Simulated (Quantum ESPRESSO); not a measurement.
Band-structure run of HfSeS (part 1 of 3)

HfSeS (P3m1, 3 atoms in the cell), computed with Kohn-Sham DFT of a periodic cell, r2SCAN, SG15 PBE 1.2, no spin polarisation (Quantum ESPRESSO 7.5).

The structure derives from a Materials Project entry.

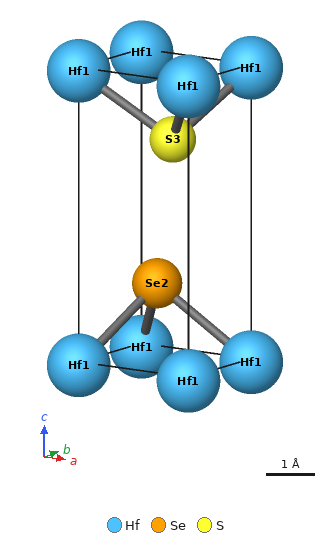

*The structure (ball-and-stick view of the cell of the calculation, seen slightly off an axis; atoms are numbered from 1 in the order of the input). An atom can appear more than once, as a periodic image.*

Near neighbours in the periodic cell (some may lie outside the picture): Hf has 3 S at 2.54 Å and 3 Se at 2.67 Å; Se has 3 Hf at 2.67 Å; S has 3 Hf at 2.54 Å.

Input
```
&CONTROL
  calculation = 'scf'
  prefix = 'pwscf'
  outdir = './tmp'
  pseudo_dir = './pseudo'
  tprnfor = .true.
  tstress = .true.
  disk_io = 'low'
/
&SYSTEM
  ibrav = 0
  celldm(1) = 8
  nat = 3
  ntyp = 3
  ecutwfc = 70
  nbnd = 27
  input_dft = 'r2scan'
  occupations = 'smearing'
  smearing = 'fd'
  degauss = 0.00367493
  nosym = .true.
/
&ELECTRONS
  conv_thr = 1d-08
  electron_maxstep = 120
  mixing_beta = 0.5
/
ATOMIC_SPECIES
Hf   178.4900 Hf_ONCV_PBE-1.2.upf
Se    78.9710 Se_ONCV_PBE-1.2.upf
S     32.0600 S_ONCV_PBE-1.2.upf
CELL_PARAMETERS alat
  0.8744803936244   0.0000000000000   0.0000000000000
 -0.4372401968240   0.7573222359975   0.0000000000000
  0.0000000000000   0.0000000000000   1.4841817545341
ATOMIC_POSITIONS crystal
Hf     0.0000000000    0.0000000000    0.9881210900
Se     0.3333333333    0.6666666667    0.2424842600
S      0.6666666667    0.3333333333    0.7693946500
K_POINTS automatic
6 6 4 0 0 0
```

File bands.in
```
&CONTROL
  calculation = 'bands'
  prefix = 'pwscf'
  outdir = './tmp'
  pseudo_dir = './pseudo'
  disk_io = 'low'
  verbosity = 'high'
/
&SYSTEM
  ibrav = 0
  celldm(1) = 8
  nat = 3
  ntyp = 3
  ecutwfc = 70
  nbnd = 27
  input_dft = 'r2scan'
  occupations = 'smearing'
  smearing = 'fd'
  degauss = 0.00367493
  nosym = .true.
/
&ELECTRONS
  conv_thr = 1d-08
  electron_maxstep = 120
  mixing_beta = 0.5
  diago_full_acc = .true.
  startingwfc = 'random'
/
ATOMIC_SPECIES
Hf   178.4900 Hf_ONCV_PBE-1.2.upf
Se    78.9710 Se_ONCV_PBE-1.2.upf
S     32.0600 S_ONCV_PBE-1.2.upf
CELL_PARAMETERS alat
  0.8744803936244   0.0000000000000   0.0000000000000
 -0.4372401968240   0.7573222359975   0.0000000000000
  0.0000000000000   0.0000000000000   1.4841817545341
ATOMIC_POSITIONS crystal
Hf     0.0000000000    0.0000000000    0.9881210900
Se     0.3333333333    0.6666666667    0.2424842600
S      0.6666666667    0.3333333333    0.7693946500
K_POINTS crystal
60
 0.0000000000  0.0000000000  0.0000000000 1
 0.0625000000  0.0000000000  0.0000000000 1
 0.1250000000  0.0000000000  0.0000000000 1
 0.1875000000  0.0000000000  0.0000000000 1
 0.2500000000  0.0000000000  0.0000000000 1
 0.3125000000  0.0000000000  0.0000000000 1
 0.3750000000  0.0000000000  0.0000000000 1
 0.4375000000  0.0000000000  0.0000000000 1
 0.5000000000  0.0000000000  0.0000000000 1
 0.4583333333  0.0833333333  0.0000000000 1
 0.4166666667  0.1666666667  0.0000000000 1
 0.3750000000  0.2500000000  0.0000000000 1
 0.3333333333  0.3333333333  0.0000000000 1
 0.2962962963  0.2962962963  0.0000000000 1
 0.2592592593  0.2592592593  0.0000000000 1
 0.2222222222  0.2222222222  0.0000000000 1
 0.1851851852  0.1851851852  0.0000000000 1
 0.1481481481  0.1481481481  0.0000000000 1
 0.1111111111  0.1111111111  0.0000000000 1
 0.0740740741  0.0740740741  0.0000000000 1
 0.0370370370  0.0370370370  0.0000000000 1
 0.0000000000  0.0000000000  0.0000000000 1
 0.0000000000  0.0000000000  0.1250000000 1
 0.0000000000  0.0000000000  0.2500000000 1
 0.0000000000  0.0000000000  0.3750000000 1
 0.0000000000  0.0000000000  0.5000000000 1
 0.0625000000  0.0000000000  0.5000000000 1
 0.1250000000  0.0000000000  0.5000000000 1
 0.1875000000  0.0000000000  0.5000000000 1
 0.2500000000  0.0000000000  0.5000000000 1
 0.3125000000  0.0000000000  0.5000000000 1
 0.3750000000  0.0000000000  0.5000000000 1
 0.4375000000  0.0000000000  0.5000000000 1
 0.5000000000  0.0000000000  0.5000000000 1
 0.4666666667  0.0666666667  0.5000000000 1
 0.4333333333  0.1333333333  0.5000000000 1
 0.4000000000  0.2000000000  0.5000000000 1
 0.3666666667  0.2666666667  0.5000000000 1
 0.3333333333  0.3333333333  0.5000000000 1
 0.3030303030  0.3030303030  0.5000000000 1
 0.2727272727  0.2727272727  0.5000000000 1
 0.2424242424  0.2424242424  0.5000000000 1
 0.2121212121  0.2121212121  0.5000000000 1
 0.1818181818  0.1818181818  0.5000000000 1
 0.1515151515  0.1515151515  0.5000000000 1
 0.1212121212  0.1212121212  0.5000000000 1
 0.0909090909  0.0909090909  0.5000000000 1
 0.0606060606  0.0606060606  0.5000000000 1
 0.0303030303  0.0303030303  0.5000000000 1
 0.0000000000  0.0000000000  0.5000000000 1
 0.5000000000  0.0000000000  0.5000000000 1
 0.5000000000  0.0000000000  0.3750000000 1
 0.5000000000  0.0000000000  0.2500000000 1
 0.5000000000  0.0000000000  0.1250000000 1
 0.5000000000  0.0000000000  0.0000000000 1
 0.3333333333  0.3333333333  0.0000000000 1
 0.3333333333  0.3333333333  0.1250000000 1
 0.3333333333  0.3333333333  0.2500000000 1
 0.3333333333  0.3333333333  0.3750000000 1
 0.3333333333  0.3333333333  0.5000000000 1
```

Hardware: 2 threads of Intel Xeon (Granite Rapids), 16 GiB of memory available, shared host.

Command:
```bash
OMP_NUM_THREADS=1 mpirun -n 2 pw.x -nk 2 -in pw.in > pw.out
OMP_NUM_THREADS=1 mpirun -n 2 pw.x -nk 2 -in bands.in > bands.out
```

The program's output
```
This program is part of the open-source Quantum ESPRESSO suite
     for quantum simulation of materials; please cite
         "P. Giannozzi et al., J. Phys.:Condens. Matter 21 395502 (2009);
         "P. Giannozzi et al., J. Phys.:Condens. Matter 29 465901 (2017);
         "P. Giannozzi et al., J. Chem. Phys. 152 154105 (2020);
          URL
     in publications or presentations arising from this work. More details at

     IMPORTANT: XC functional enforced from input :
     Exchange-correlation= R2SCAN
                           (   0   0   0   0   0 497 498)
     Any further DFT definition will be discarded
     Please, verify this is what you really want

     K-points division:     npool     =       2
     Subspace diagonalization in iterative solution of the eigenvalue problem:
     a serial algorithm will be used

     G-vector sticks info
     --------------------
     sticks:   dense  smooth     PW     G-vecs:    dense   smooth      PW
     Sum         955     955    295                39885    39885    6869

     Using Slab Decomposition

     bravais-lattice index     =            0
     lattice parameter (alat)  =       8.0000  a.u.
     unit-cell volume          =     503.2547 (a.u.)^3
     number of atoms/cell      =            3
     number of atomic types    =            3
     number of electrons       =        38.00
     number of Kohn-Sham states=           27
     kinetic-energy cutoff     =      70.0000  Ry
     charge density cutoff     =     280.0000  Ry
     scf convergence threshold =      1.0E-08
     mixing beta               =       0.5000
     number of iterations used =            8  plain     mixing
     Exchange-correlation= R2SCAN
                           (   0   0   0   0   0 497 498)

     celldm(1)=   8.000000  celldm(2)=   0.000000  celldm(3)=   0.000000
     celldm(4)=   0.000000  celldm(5)=   0.000000  celldm(6)=   0.000000

     crystal axes: (cart. coord. in units of alat)
               a(1) = (   0.874480   0.000000   0.000000 )
               a(2) = (  -0.437240   0.757322   0.000000 )
               a(3) = (   0.000000   0.000000   1.484182 )

     reciprocal axes: (cart. coord. in units 2 pi/alat)
               b(1) = (  1.143536  0.660221 -0.000000 )
               b(2) = (  0.000000  1.320442  0.000000 )
               b(3) = (  0.000000 -0.000000  0.673772 )

     PseudoPot. # 1 for Hf read from file:
     Hf_ONCV_PBE-1.2.upf
     Pseudo is Norm-conserving, Zval = 26.0
     Generated using ONCVPSP code by D. R. Hamann
     Using radial grid of  602 points,  8 beta functions with:
                l(1) =   0
                l(2) =   0
                l(3) =   1
                l(4) =   1
                l(5) =   2
                l(6) =   2
                l(7) =   3
                l(8) =   3

     PseudoPot. # 2 for Se read from file:
     Se_ONCV_PBE-1.2.upf
     Pseudo is Norm-conserving, Zval =  6.0
     Generated using ONCVPSP code by D. R. Hamann
     Using radial grid of  602 points,  6 beta functions with:
                l(1) =   0
                l(2) =   0
                l(3) =   1
                l(4) =   1
                l(5) =   2
                l(6) =   2

     PseudoPot. # 3 for S  read from file:
     S_ONCV_PBE-1.2.upf
     Pseudo is Norm-conserving, Zval =  6.0
     Generated using ONCVPSP code by D. R. Hamann
     Using radial grid of  602 points,  4 beta functions with:
                l(1) =   0
                l(2) =   0
                l(3) =   1
                l(4) =   1

     atomic species   valence    mass     pseudopotential
     Hf               26.00   178.49000     Hf( 1.00)
     Se                6.00    78.97100     Se( 1.00)
     S                 6.00    32.06000     S ( 1.00)

     No symmetry found

   Cartesian axes

     site n.     atom                  positions (alat units)
         1        Hf     tau(   1) = (   0.0000000   0.0000000   1.4665513  )
         2        Se     tau(   2) = (  -0.0000000   0.5048815   0.3598907  )
         3        S      tau(   3) = (   0.4372402   0.2524407   1.1419215  )

     number of k points=    76  Fermi-Dirac smearing, width (Ry)=  0.0037
                       cart. coord. in units 2pi/alat
        k(    1) = (   0.0000000   0.0000000   0.0000000), wk =   0.0138889
        k(    2) = (   0.0000000   0.0000000   0.1684430), wk =   0.0277778
        k(    3) = (   0.0000000   0.0000000  -0.3368860), wk =   0.0138889
        k(    4) = (   0.0000000   0.2200736   0.0000000), wk =   0.0277778
        k(    5) = (   0.0000000   0.2200736   0.1684430), wk =   0.0277778
        k(    6) = (   0.0000000   0.2200736  -0.3368860), wk =   0.0277778
        k(    7) = (   0.0000000   0.2200736  -0.1684430), wk =   0.0277778
        k(    8) = (   0.0000000   0.4401473   0.0000000), wk =   0.0277778
        k(    9) = (   0.0000000   0.4401473   0.1684430), wk =   0.0277778
        k(   10) = (   0.0000000   0.4401473  -0.3368860), wk =   0.0277778
        k(   11) = (   0.0000000   0.4401473  -0.1684430), wk =   0.0277778
        k(   12) = (   0.0000000  -0.6602209   0.0000000), wk =   0.0138889
        k(   13) = (   0.0000000  -0.6602209   0.1684430), wk =   0.0277778
        k(   14) = (   0.0000000  -0.6602209  -0.3368860), wk =   0.0138889
        k(   15) = (   0.1905894   0.1100368   0.0000000), wk =   0.0277778
        k(   16) = (   0.1905894   0.1100368   0.1684430), wk =   0.0277778
        k(   17) = (   0.1905894   0.1100368  -0.3368860), wk =   0.0277778
        k(   18) = (   0.1905894   0.1100368  -0.1684430), wk =   0.0277778
        k(   19) = (   0.1905894   0.3301105   0.0000000), wk =   0.0277778
        k(   20) = (   0.1905894   0.3301105   0.1684430), wk =   0.0277778
        k(   21) = (   0.1905894   0.3301105  -0.3368860), wk =   0.0277778
        k(   22) = (   0.1905894   0.3301105  -0.1684430), wk =   0.0277778
        k(   23) = (   0.1905894   0.5501841   0.0000000), wk =   0.0277778
        k(   24) = (   0.1905894   0.5501841   0.1684430), wk =   0.0277778
        k(   25) = (   0.1905894   0.5501841  -0.3368860), wk =   0.0277778
        k(   26) = (   0.1905894   0.5501841  -0.1684430), wk =   0.0277778
        k(   27) = (   0.1905894  -0.5501841   0.0000000), wk =   0.0277778
        k(   28) = (   0.1905894  -0.5501841   0.1684430), wk =   0.0277778
        k(   29) = (   0.1905894  -0.5501841  -0.3368860), wk =   0.0277778
        k(   30) = (   0.1905894  -0.5501841  -0.1684430), wk =   0.0277778
        k(   31) = (   0.1905894  -0.3301105   0.0000000), wk =   0.0277778
        k(   32) = (   0.1905894  -0.3301105   0.1684430), wk =   0.0277778
        k(   33) = (   0.1905894  -0.3301105  -0.3368860), wk =   0.0277778
        k(   34) = (   0.1905894  -0.3301105  -0.1684430), wk =   0.0277778
        k(   35) = (   0.1905894  -0.1100368   0.0000000), wk =   0.0277778
        k(   36) = (   0.1905894  -0.1100368   0.1684430), wk =   0.0277778
        k(   37) = (   0.1905894  -0.1100368  -0.3368860), wk =   0.0277778
        k(   38) = (   0.1905894  -0.1100368  -0.1684430), wk =   0.0277778
        k(   39) = (   0.3811787   0.2200736   0.0000000), wk =   0.0277778
        k(   40) = (   0.3811787   0.2200736   0.1684430), wk =   0.0277778
        k(   41) = (   0.3811787   0.2200736  -0.3368860), wk =   0.0277778
        k(   42) = (   0.3811787   0.2200736  -0.1684430), wk =   0.0277778
        k(   43) = (   0.3811787   0.4401473   0.0000000), wk =   0.0277778
        k(   44) = (   0.3811787   0.4401473   0.1684430), wk =   0.0277778
        k(   45) = (   0.3811787   0.4401473  -0.3368860), wk =   0.0277778
        k(   46) = (   0.3811787   0.4401473  -0.1684430), wk =   0.0277778
        k(   47) = (   0.3811787   0.6602209   0.0000000), wk =   0.0277778
        k(   48) = (   0.3811787   0.6602209   0.1684430), wk =   0.0277778
        k(   49) = (   0.3811787   0.6602209  -0.3368860), wk =   0.0277778
        k(   50) = (   0.3811787   0.6602209  -0.1684430), wk =   0.0277778
        k(   51) = (   0.3811787  -0.4401473   0.0000000), wk =   0.0277778
        k(   52) = (   0.3811787  -0.4401473   0.1684430), wk =   0.0277778
        k(   53) = (   0.3811787  -0.4401473  -0.3368860), wk =   0.0277778
        k(   54) = (   0.3811787  -0.4401473  -0.1684430), wk =   0.0277778
        k(   55) = (   0.3811787  -0.2200736   0.0000000), wk =   0.0277778
        k(   56) = (   0.3811787  -0.2200736   0.1684430), wk =   0.0277778
        k(   57) = (   0.3811787  -0.2200736  -0.3368860), wk =   0.0277778
        k(   58) = (   0.3811787  -0.2200736  -0.1684430), wk =   0.0277778
        k(   59) = (   0.3811787   0.0000000   0.0000000), wk =   0.0277778
        k(   60) = (   0.3811787   0.0000000   0.1684430), wk =   0.0277778
        k(   61) = (   0.3811787   0.0000000  -0.3368860), wk =   0.0277778
        k(   62) = (   0.3811787   0.0000000  -0.1684430), wk =   0.0277778
        k(   63) = (  -0.5717681  -0.3301105   0.0000000), wk =   0.0138889
        k(   64) = (  -0.5717681  -0.3301105   0.1684430), wk =   0.0277778
        k(   65) = (  -0.5717681  -0.3301105  -0.3368860), wk =   0.0138889
        k(   66) = (  -0.5717681  -0.1100368   0.0000000), wk =   0.0277778
        k(   67) = (  -0.5717681  -0.1100368   0.1684430), wk =   0.0277778
        k(   68) = (  -0.5717681  -0.1100368  -0.3368860), wk =   0.0277778
        k(   69) = (  -0.5717681  -0.1100368  -0.1684430), wk =   0.0277778
        k(   70) = (  -0.5717681   0.1100368   0.0000000), wk =   0.0277778
        k(   71) = (  -0.5717681   0.1100368   0.1684430), wk =   0.0277778
        k(   72) = (  -0.5717681   0.1100368  -0.3368860), wk =   0.0277778
        k(   73) = (  -0.5717681   0.1100368  -0.1684430), wk =   0.0277778
        k(   74) = (  -0.5717681  -0.9903314   0.0000000), wk =   0.0138889
        k(   75) = (  -0.5717681  -0.9903314   0.1684430), wk =   0.0277778
        k(   76) = (  -0.5717681  -0.9903314  -0.3368860), wk =   0.0138889

     Dense  grid:    39885 G-vectors     FFT dimensions: (  40,  40,  64)

     WARNING: libxc functional with ID  497 depends
      on external parameters: check the user_guide of
      QE if you need to modify them or to check their
      default values.

     WARNING: libxc functional with ID  498 depends
      on external parameters: check the user_guide of
      QE if you need to modify them or to check their
      default values.

     Initial potential from superposition of free atoms

     starting charge      37.8502, renormalised to      38.0000
     Starting wfcs are random

     Self-consistent Calculation

     iteration #  1     ecut=    70.00 Ry     beta= 0.50
     Davidson diagonalization with overlap
     ethr =  1.00E-02,  avg # of iterations = 14.3

     total energy              =    -485.62121641 Ry
     estimated scf accuracy    <      59.74965299 Ry

     iteration #  2     ecut=    70.00 Ry     beta= 0.50
     Davidson diagonalization with overlap
     ethr =  1.00E-02,  avg # of iterations =  1.0

     total energy              =    -485.78442371 Ry
     estimated scf accuracy    <      20.29252034 Ry

     iteration #  3     ecut=    70.00 Ry     beta= 0.50
     Davidson diagonalization with overlap
     ethr =  1.00E-02,  avg # of iterations =  1.8

     total energy              =    -485.60922993 Ry
     estimated scf accuracy    <       2.30853337 Ry
```

Time and hardware: the r2SCAN band structure behind this (3 atoms in its input) took 4.5 min (wall time) on 2 MPI ranks of Intel Xeon 6975P-C (Granite Rapids). The machine was shared with other jobs.
